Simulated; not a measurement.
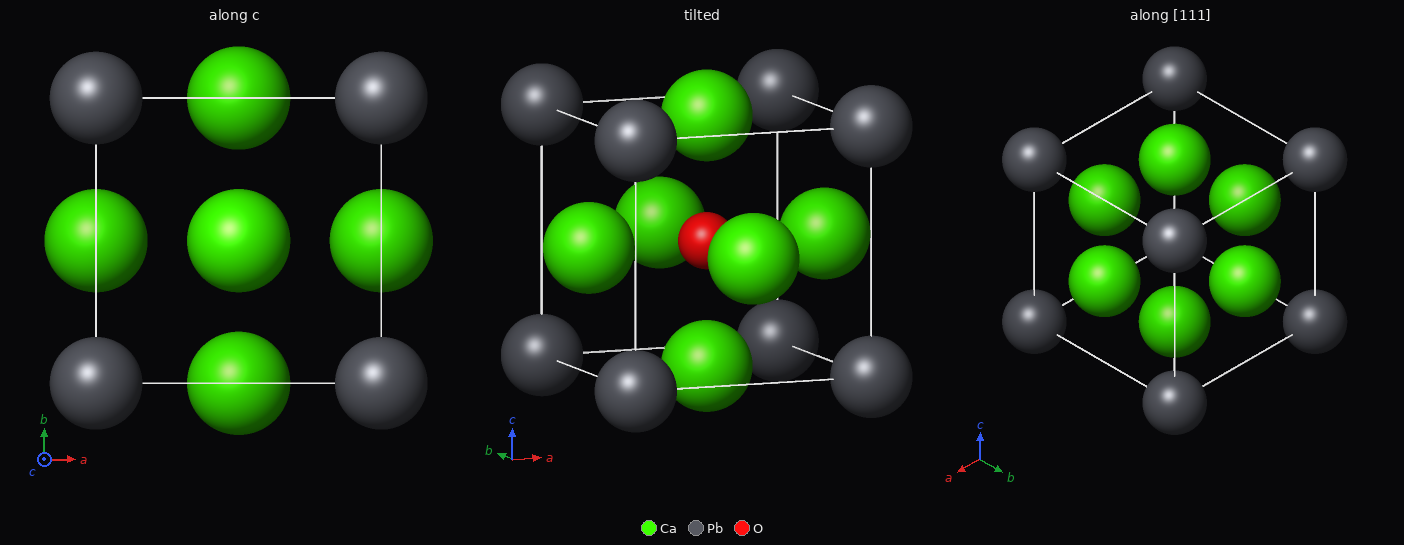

Structure drawing (spheres-only), viewed along the c axis, slightly off an axis and along [111]. The lines enclose the conventional unit cell; boundary atoms appear with their images. Cell: a = 4.846 Å, b = 4.846 Å, c = 4.846 Å, α = 90.00°, β = 90.00°, γ = 90.00°.

Describe the crystal.

The formula is Ca$_{3}$PbO. The symmetry is that of Pm-3m (No. 221), on a primitive cubic lattice. The structure is of the kind named cubic antiperovskite. Atoms per cell: 5 (3 Ca, 1 Pb, 1 O). Each Ca is bonded to two O in a linear arrangement at about 2.4 Å. Around each O lie six Ca in an octahedral arrangement at about 2.4 Å.

The cell started as a structure listed in the Materials Project. Earlier steps of the study may have refined or changed the cell and positions. An electronic-structure calculation with the program was run on it.

Timing: the PBE single point behind this (5 atoms in its input) took 2.5 s (wall time) on one thread of Arm Neoverse V2, with a peak memory of 0.42 GiB. The host was shared with other jobs. The program was a development build.
